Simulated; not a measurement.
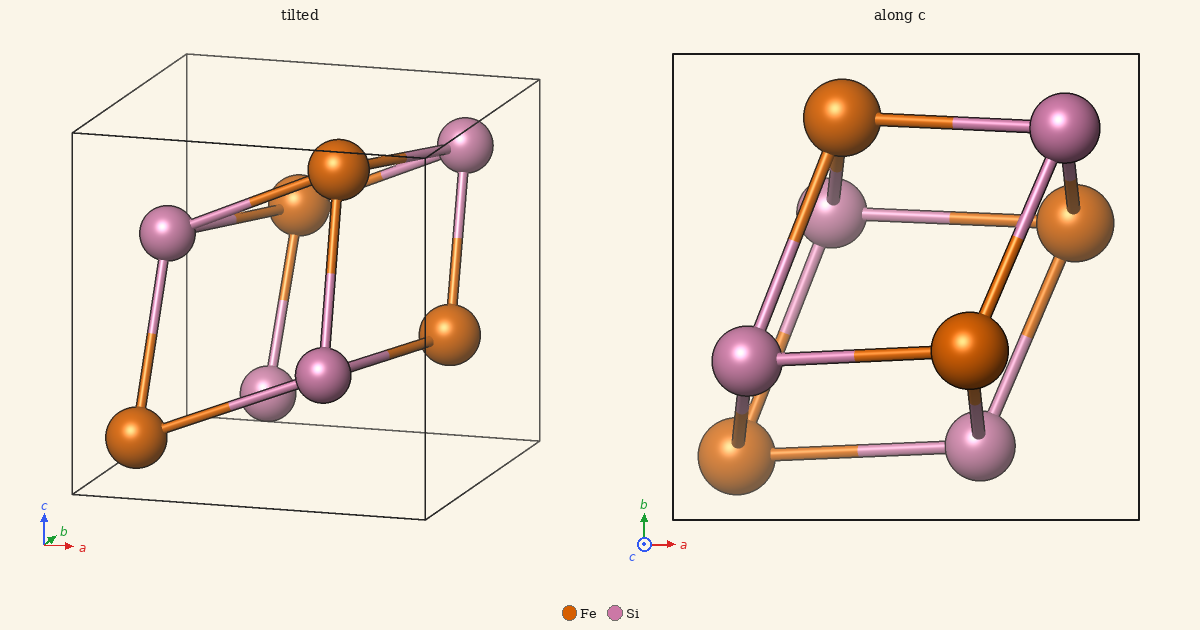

Shown here is a ball-and-stick view of the crystal, taken slightly off an axis and along the c axis. The wireframe shows the conventional unit cell. Cell: a = 4.40 Å, b = 4.40 Å, c = 4.40 Å, α = 90.00°, β = 90.00°, γ = 90.00°.

Starting structure: a measured structure from the Crystallography Open Database. Earlier steps of the study may have refined or changed the cell and positions. The program was used for an electronic-structure calculation on it.

Question: Characterise what is shown.

Answer: The solid is FeSi. Space group: P2_13 (No. 198). Lattice: primitive cubic. The cell has 8 atoms, namely 4 Fe, 4 Si. Fe is linked to seven Si at about 2.3 to 2.5 Å. Each Si atom is coordinated by seven Fe at about 2.3 to 2.5 Å. Not all metal-metal contacts are counted. The bonds build a three-dimensional framework.

The numbers come from DFT PBEsol, scalar-relativistic, plane waves, PAW, using plane waves up to 420 eV, Brillouin-zone sampling on an 8×8×8 mesh, Gaussian smearing of 0.01 eV, no spin polarisation (a spin-restricted run, not always the ground state).

Question: Is the electronic structure metallic or gapped?

Answer: A semiconductor at this level, with a gap of 0.15 eV, indirect.

Question: Give the Bader charge of each element.

Answer: Fe -0.40 e; Si +0.40 e.

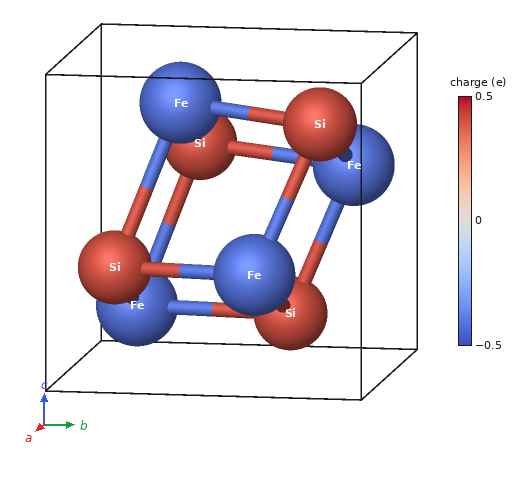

The atoms coloured by those charges. The run's cell of 8 atoms is drawn.

Question: Is the structure in equilibrium?

Answer: Yes. All forces vanish to within 0.01 eV/Å. The pressure is 0.0 GPa, close to zero.

Run time: a run of the PBEsol single point behind this (8 atoms in its input) took 2 min of wall time on 2 threads of Intel Xeon Platinum 8488C (Sapphire Rapids), with a peak memory of 0.67 GiB. Launch command: `dft run input.yaml --threads 2 --pin off --max-ram 5120MiB --backend cpu --events-out ev --progress --plain --runs-dir out`. The host was shared with other jobs. The program was a development build.
